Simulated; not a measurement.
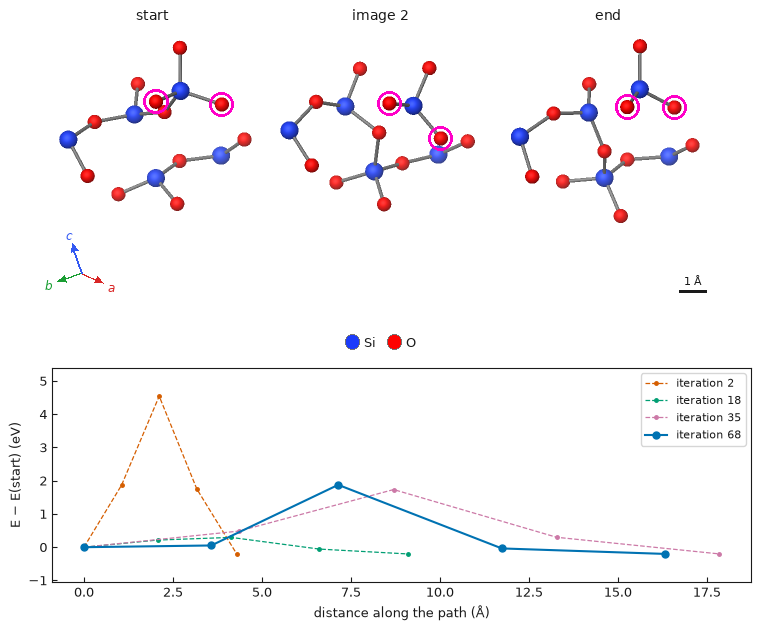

A nudged-elastic-band calculation for SiO₂ with an O vacancy (47 atoms in the cell, charge +1). Images are numbered from 0 (start) to 4 (end). The plot follows the band through its iterations. The picture is a ball-and-stick view of the atoms within 4.0 Å of the middle of the path, seen from a free direction. The atoms that move most are ringed. Bonds to atoms that aren't drawn are left out.

Theory: DFT PBE, scalar-relativistic, plane waves, PAW. Run with plane-wave cutoff 420 eV; k-point mesh 1 × 2 × 1; Fermi-Dirac smearing 0.02 eV; spin collinear; 3 movable images; climbing image; force threshold 0.05 eV/Å; iteration limit 68; starting path by straight interpolation.

How did the profile develop, and is the result final?

The result isn't final. The band hadn't converged when the run stopped after 68 iterations. The barrier read from it is provisional, though the highest image hardly moved in the last two iterations. The largest force component is 0.29 eV/Å at the start and 0.47 eV/Å at the end; unless such forces sit on atoms held in place, that end is no minimum, and the barrier measured from it can be far off. The first iteration put the highest image at 12.54 eV. The energy climbs by 1.88 eV to image 2 and then falls by 2.08 eV, so the end point sits at −0.20 eV.

Limits of the set-up: the periodic images lie only 8.2 Å apart, so the values are limited by the cell's size; the cell is charged, on a uniform background, and energies carry no finite-size correction.

The run took 27 min on 4 threads of Arm Neoverse V1 (shared host), peak memory 4 GiB.

PAW datasets: the set soft_1.
